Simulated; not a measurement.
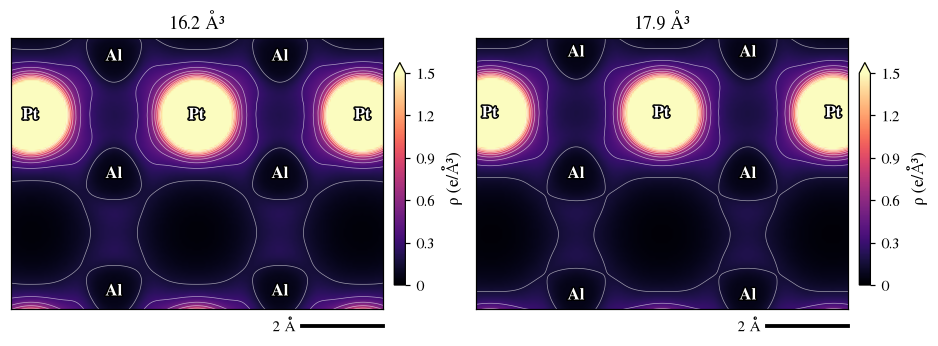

Al2Pt. The valence electron density of cells scaled evenly to different volumes (given per atom above each panel), on the (11̄0) plane of each (indices in the axes of the cell below), at one length scale and on one colour scale.

Method: DFT, LDA, PAW with the program's default frozen-core files, scalar-relativistic.

In a PAW calculation such maps are meaningful between the atoms, not at the nuclei.

The largest cell:

```
Al Pt
1.0
     0.00000    2.99389    2.99389
     2.99389    0.00000    2.99389
     2.99389    2.99389    0.00000
Al Pt
2 1
Direct
  0.25000 0.25000 0.25000
  0.75000 0.75000 0.75000
  0.00000 0.00000 0.00000
```

| volume (Å³/atom) | Al–Pt contact in the plane (Å) | ρ at its midpoint (e/Å³) | pressure (GPa) | 
| --- | --- | --- | --- |
| 16.17 | 2.507 | 0.478 | 5.2 | 
| 17.20 | 2.559 | ? | ? | 
| 17.89 | 2.593 | 0.416 | −8.5 | 

> Estimate the missing row, and compare with the calculation.

Over the known rows ln ρ falls by 1.62 per Å of Al–Pt distance (the line through the two), which gives 0.439 e/Å³ at 2.559 Å; the calculation gives 0.438 e/Å³. For the pressure, a straight line in volume between the neighbouring rows gives −3.0 GPa; the calculation gives −3.9, lower because pressure rises ever faster on compression.

Run times: 3 timed runs behind this (inputs of 3 atoms) took 6 to 32 s of wall time each, on one thread of Arm Neoverse V1. Launch command: `dft run input.yaml --threads 1 --pin off --max-ram 4096MiB --backend cpu --events-out ev --progress --plain --runs-dir out`. The hosts were shared, and the program was a development build.
